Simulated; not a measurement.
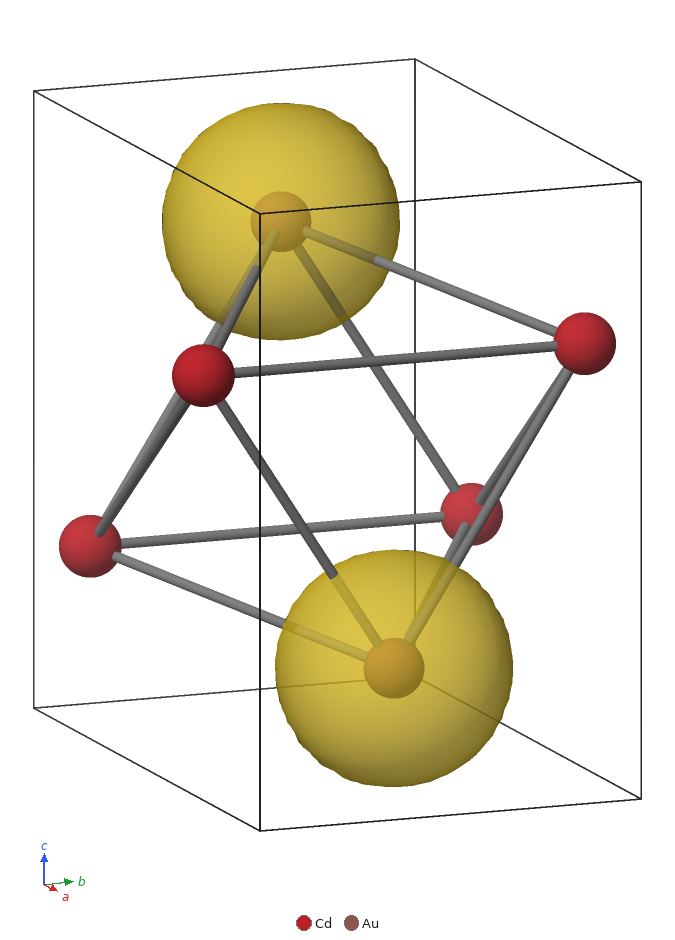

*CdAu. Density of the Kohn–Sham states from −6.5 to −3.3 eV about the Fermi level (the middle third of the occupied valence band), scaled to one electron a cell: yellow surface at 0.04 1/Å³, in the conventional cell seen slightly off an axis.*

Space group Pmma; the calculation finds a residual pressure of about 6 GPa at this fixed cell. Spin-orbit coupling, left out here, splits and shifts the levels of such heavy elements, by tenths of an eV up to several eV.

Theory: DFT PBE, scalar-relativistic, plane waves, PAW.

Core electrons are frozen (PAW), so the fields are smoothed inside the atomic spheres.

The calculation's input:

```
crystal:
  lattice:
    - [4.7645, 0.0, 0.0]
    - [0.0, 3.154, 0.0]
    - [0.0, 0.0, 4.8644]
  atoms:
    - { symbol: Cd, position: [0.25, 0.0, 0.312] }
    - { symbol: Cd, position: [0.75, 0.0, 0.688] }
    - { symbol: Au, position: [0.25, 0.5, 0.812] }
    - { symbol: Au, position: [0.75, 0.5, 0.188] }
basis:
  ecutwfc: 420
  fft_grid_basis: typed
kpoints:
  mp_grid: { grid: [8, 10, 8] }
hamiltonian:
  xc: pbe
  pseudopotentials: { kind: paw }
scf:
  occupations: { method: gaussian, width: 0.05 }
  n_extra_bands: 6
output:
  forces: true
  stress: false
  eigenvalues: true
  bader: false
  write_density: false
  volumetric_format: npy
  band_densities:
    - { e_range: [-0.25, 0.25] }
    - { e_range: [-1.2, 0.0] }
    - { e_range: [0.0, 1.2] }
    - { e_range: [-9.79, -6.51] }
    - { e_range: [-6.51, -3.26] }
  dos:
    e_range: [-30, 8]
    de: 0.02
    method: { smearing: { sigma: 0.03, scheme: gaussian } }
    projected: { site_lists: { Au: [Au], Cd: [Cd] } }
checkpoint:
  read: start.run
  write: ck
  compress: false
  write_wavefunctions: false
  write_every: 100000
```

Launched as:

```sh
dft run input.yaml --threads 1 --pin off --max-ram 2560MiB --backend cpu --events-out ev --progress --plain --runs-dir out
```

The picture shows the conventional cell (a = 4.76 Å, b = 3.15 Å, c = 4.86 Å, α = 90.00°, β = 90.00°, γ = 90.00°).

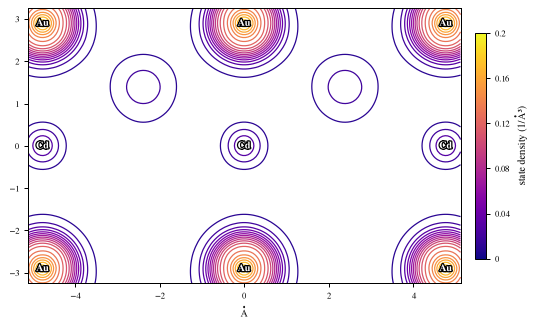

Second picture: a map on the (011̄) plane of the conventional cell.

> What is the character of these states?

Projected on a minimal set of atomic orbitals (Löwdin), they are Au 5d (90 %).
In space (atomic cells sized by Bader volumes) the density divides as Au about 85 % and Cd about 15 %.
It nearly vanishes midway along the shortest Cd–Cd contact.

Time and hardware: of two timed runs behind this (inputs of 4 atoms), the shorter took 55 s of wall time and the longer 80 s, on one thread of Arm Neoverse N1. The hosts were shared, so the times are rough. The program was a development build.
